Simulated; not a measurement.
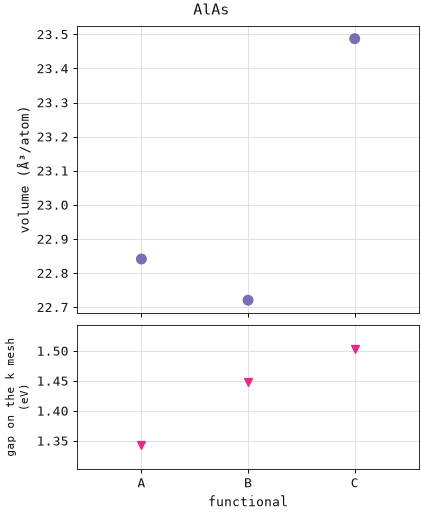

The plot gives the computed volume by functional, with the gap on the k mesh below, for AlAs, space group F-43m (No. 216). The labels are replaced by letters. In alphabetical order the cases are: PBE; PBE+D3(BJ); PBEsol.

The cell holds 2 atoms.

Method: volume and cell lengths of one structure relaxed by several density functionals; plane waves with PAW datasets, Γ-centred k mesh. All runs: no spin polarisation.

occupations Gaussian; smearing width 0.02 eV.

The space group named is that of the starting cell.

Which letter stands for which functional?

Answer. A: PBEsol (22.8 Å³/atom); B: PBE+D3(BJ) (22.7 Å³/atom); C: PBE (23.5 Å³/atom).

Timing: 3 of the runs behind this (inputs of 2 atoms) needed 9 to 9.2 s of wall time each, on one thread of Arm Neoverse V1 or Intel Xeon Platinum 8259CL (Skylake/Cascade Lake). The hosts were shared, and the program was a development build.
